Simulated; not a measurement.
System: PtS.

```
CELL_PARAMETERS angstrom
3.53175 0.00000 0.00000
0.00000 3.53175 0.00000
0.00000 0.00000 6.11213
ATOMIC_POSITIONS crystal
Pt 0.00000 0.50000 0.00000
Pt 0.50000 0.00000 0.50000
S 0.00000 0.00000 0.25000
S 0.00000 0.00000 0.75000
```

Space group P4₂/mmc; a cell that goes back to a database of computed crystals (as listed there, or changed since), not necessarily the ambient phase.

These are results of Kohn-Sham DFT of a periodic cell, PBE, built-in PAW, not measurements.

What will maps of the valence pseudo-density and electron localisation function show?

Answer. Pt–S (2.34 Å): the density is about 0.72 e/Å³ at the midpoint; the ELF peaks at about 0.90 in the valence shell of S, 0.8 Å from its nucleus, and is about 0.45 at the midpoint.

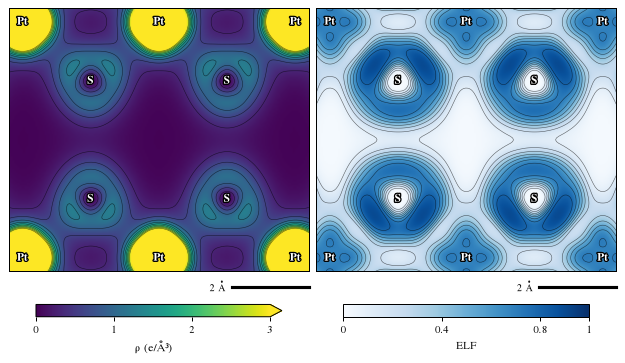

Computed valence pseudo-density and electron localisation function on the (010) plane of the conventional cell, in this order. 

Core electrons are frozen (PAW), and the valence fields are smoothed inside the atomic spheres.

Time and hardware: the PBE cell relaxation behind this (4 atoms in its input) took 9.5 s of wall time on 2 threads of Intel Xeon Platinum 8259CL (Skylake/Cascade Lake), with a peak memory of 0.46 GiB. The host was shared, so the time is rough. The program was a development build.
